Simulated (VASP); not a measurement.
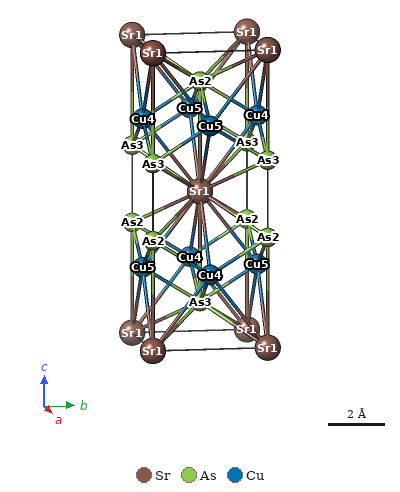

**Figure 1.** The structure as given in the input (ball-and-stick view of the cell 2 times as large as that of the calculation, set on its symmetry axes, seen slightly off an axis; atoms are numbered from 1 in the order of the input).

**SrCu2As2: one change and its effect**

System: SrCu2As2 (I4/mmm, 5 atoms in the cell).
Method of run 1: Kohn-Sham DFT of a periodic cell, revPBE with D3(BJ), VASP PAW PBE potentials, recommended, no spin polarisation (VASP 6.6.1).

The structure derives from a Materials Project entry. 

## INCAR, run 1
```
SYSTEM = SrCu2As2
PREC = Accurate
ENCUT = 600
EDIFF = 1E-6
ISMEAR = -1
SIGMA = 0.05
LREAL = .False.
LASPH = .True.
NELM = 60
ALGO = Normal
ISIF = 3
LWAVE = .False.
LCHARG = .False.
GGA = RE
IVDW = 12
IBRION = 2
NSW = 40
EDIFFG = -0.01
```

## KPOINTS, run 1
```
Automatic mesh
0
Gamma
  7 7 7
  0 0 0
```

## POSCAR, run 1
```
SrCu2As2
1.0
   -2.0927710512      2.0927710512      5.4109301917
    2.0927710512     -2.0927710512      5.4109301917
    2.0927710512      2.0927710512     -5.4109301917
Sr As Cu
1 2 2
Direct
    0.0000000000      0.0000000000      0.0000000000
    0.3702685700      0.3702685700      0.0000000000
    0.6297314300      0.6297314300      0.0000000000
    0.7500000000      0.2500000000      0.5000000000
    0.2500000000      0.7500000000      0.5000000000
```

Launched with:
```bash
cat potpaw_PBE.64/Sr_sv/POTCAR potpaw_PBE.64/As/POTCAR potpaw_PBE.64/Cu/POTCAR > POTCAR
mpirun -np 1 vasp_std > vasp.out
```

Hardware: 1 thread of Intel Xeon (Granite Rapids), 192 GiB of memory available, shared host.

## OSZICAR and lines of OUTCAR (run 1)
```
N       E                     dE             d eps       ncg     rms          rms(c)
DAV:   1     0.361577122984E+03    0.36158E+03   -0.20794E+04  2000   0.222E+03
DAV:   2     0.158979133830E+02   -0.34568E+03   -0.33949E+03  2000   0.419E+02
DAV:   3    -0.206662529776E+02   -0.36564E+02   -0.35756E+02  2894   0.155E+02
DAV:   4    -0.224420657728E+02   -0.17758E+01   -0.17663E+01  3510   0.309E+01
DAV:   5    -0.224803674784E+02   -0.38302E-01   -0.38256E-01  2880   0.370E+00    0.257E+01
DAV:   6    -0.249879963075E+02   -0.25076E+01   -0.99931E+01  2779   0.204E+02    0.163E+01
DAV:   7    -0.193097426855E+02    0.56783E+01   -0.23333E+01  2483   0.105E+02    0.597E+00
[...]
DAV:   5    -0.192146093683E+02   -0.59541E-06   -0.92772E-06  2377   0.225E-02
  10 F= -.23589110E+02 E0= -.23580175E+02  d E =-.116064E-03
       N       E                     dE             d eps       ncg     rms          rms(c)
DAV:   1    -0.192174003285E+02   -0.27916E-02   -0.13238E-01  2477   0.288E+00    0.357E-01
DAV:   2    -0.192159343683E+02    0.14660E-02   -0.40845E-03  3102   0.114E+00    0.212E-01
DAV:   3    -0.192153434775E+02    0.59089E-03   -0.24958E-03  2942   0.122E+00    0.124E-01
DAV:   4    -0.192150754961E+02    0.26798E-03   -0.12348E-03  3002   0.847E-01    0.190E-02
DAV:   5    -0.192150821148E+02   -0.66187E-05   -0.86701E-05  2372   0.675E-02    0.136E-02
DAV:   6    -0.192150816037E+02    0.51111E-06   -0.33695E-06  2099   0.338E-02
  11 F= -.23589262E+02 E0= -.23580495E+02  d E =-.267866E-03
[... from OUTCAR:]
  energy without entropy =      -19.19754754  energy(sigma->0) =      -19.20631457
 E-fermi :   6.1676     XC(G=0): -10.7191     alpha+bet :-12.1119
  external pressure =        0.08 kB  Pullay stress =        0.00 kB
  free  energy   TOTEN  =       -23.5892622281 eV
  energy  without entropy=      -23.5717281638  energy(sigma->0) =      -23.58049520
```

For run 2 the input was changed thus:
```diff
-IVDW = 12
+IVDW = 11
```

What does this change do to the results?

The total energies belong to different models, so their difference says nothing on which is more stable or more accurate. The volume per atom goes from 18.09 to 18.78 Å³. The SCF takes 82 iterations over all geometry steps against 85.

## OSZICAR and lines of OUTCAR (run 2)
```
N       E                     dE             d eps       ncg     rms          rms(c)
DAV:   1     0.361577122984E+03    0.36158E+03   -0.20794E+04  2000   0.222E+03
DAV:   2     0.158979133830E+02   -0.34568E+03   -0.33949E+03  2000   0.419E+02
DAV:   3    -0.206662529776E+02   -0.36564E+02   -0.35756E+02  2894   0.155E+02
DAV:   4    -0.224420657728E+02   -0.17758E+01   -0.17663E+01  3510   0.309E+01
DAV:   5    -0.224803674784E+02   -0.38302E-01   -0.38256E-01  2880   0.370E+00    0.257E+01
DAV:   6    -0.249879963075E+02   -0.25076E+01   -0.99931E+01  2779   0.204E+02    0.163E+01
DAV:   7    -0.193097426855E+02    0.56783E+01   -0.23333E+01  2483   0.105E+02    0.597E+00
[...]
DAV:   8    -0.193503099291E+02   -0.18485E-05   -0.23411E-05  3099   0.500E-02    0.150E-02
DAV:   9    -0.193503094662E+02    0.46282E-06   -0.44618E-07  1112   0.172E-02
   9 F= -.22079692E+02 E0= -.22070949E+02  d E =-.254062E-02
       N       E                     dE             d eps       ncg     rms          rms(c)
DAV:   1    -0.193501171574E+02    0.19277E-03   -0.79985E-03  2312   0.739E-01    0.810E-02
DAV:   2    -0.193501244881E+02   -0.73307E-05   -0.13802E-03  3174   0.801E-01    0.544E-02
DAV:   3    -0.193500669693E+02    0.57519E-04   -0.37584E-04  3067   0.474E-01    0.273E-02
DAV:   4    -0.193500605007E+02    0.64686E-05   -0.35597E-05  2950   0.532E-02    0.901E-03
DAV:   5    -0.193500599505E+02    0.55013E-06   -0.41454E-06  2298   0.366E-02
  10 F= -.22079797E+02 E0= -.22071088E+02  d E =-.104812E-03
[... from OUTCAR:]
  energy without entropy =      -19.33264233  energy(sigma->0) =      -19.34135114
 E-fermi :   5.8109     XC(G=0): -10.5379     alpha+bet :-11.6673
  external pressure =       -0.28 kB  Pullay stress =        0.00 kB
  free  energy   TOTEN  =       -22.0797970506 eV
  energy  without entropy=      -22.0623794337  energy(sigma->0) =      -22.07108824
```

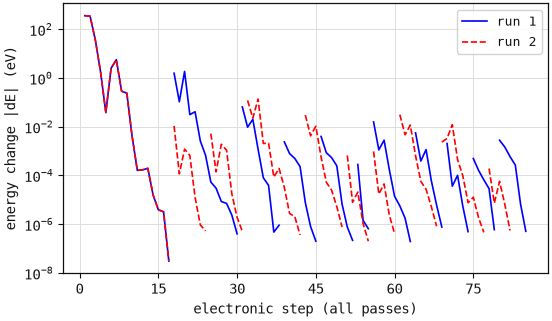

**Figure 2.** Convergence of the two runs: energy change |dE| against the electronic step. A break in a curve parts two SCF passes. Run 1 takes 85 steps in all, and run 2 takes 82.

## The two runs side by side

| quantity | run 1 | run 2 |
| --- | --- | --- |
| outcome | converged | converged |
| free energy per atom (eV) | −4.7179 | −4.4160 |
| energy per atom, smearing taken to zero (eV) | −4.7161 | −4.4142 |
| gap on the mesh (eV) | 0.00 | 0.00 |
| pressure (GPa) | 0.01 | −0.03 |
| volume per atom (Å³) | 18.09 | 18.78 |
| largest force (eV/Å) | 0.007 | 0.004 |
| SCF iterations | 85 | 82 |
| irreducible k-points | 40 | 40 |

Wall time of the runs with 5 atoms in the input: revPBE+D3(BJ) cell relaxation, 14 min; revPBE+D3 cell relaxation, 15 min. They ran on one MPI rank of Intel Xeon 6975P-C (Granite Rapids). The times give a sense of scale, and aren't a controlled comparison. The machines were shared with other jobs, which can slow a run.
